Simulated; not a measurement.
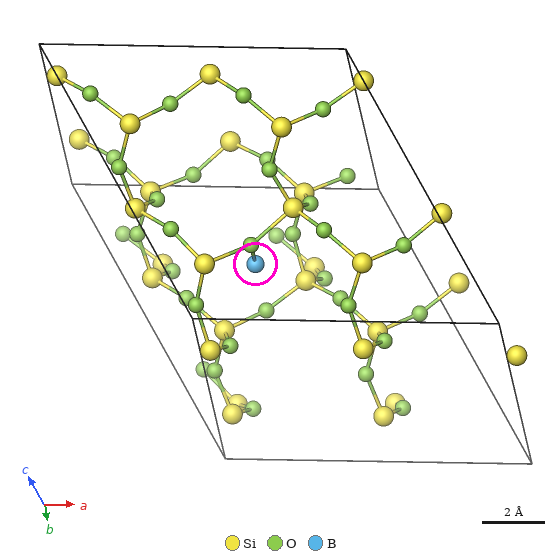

We look at a ball-and-stick model of the crystal from a general direction. The outline marks the supercell. The host is SiO2, in a cell of 48 sites, and the cell carries a charge of +1. A ring marks the defect's site.

Describe the defect.

An interstitial boron atom. It is bonded to one O at about 1.4 Å.

The atoms were relaxed in the host's cell with DFT PBE, scalar-relativistic, plane waves, PAW.

The PBE relaxation behind this (49 atoms in its input) took 3.5 min of wall time on 4 threads of Arm Neoverse V1, with a peak memory of 3.1 GiB. The machine was shared, so the time is rough. The program was a development build.
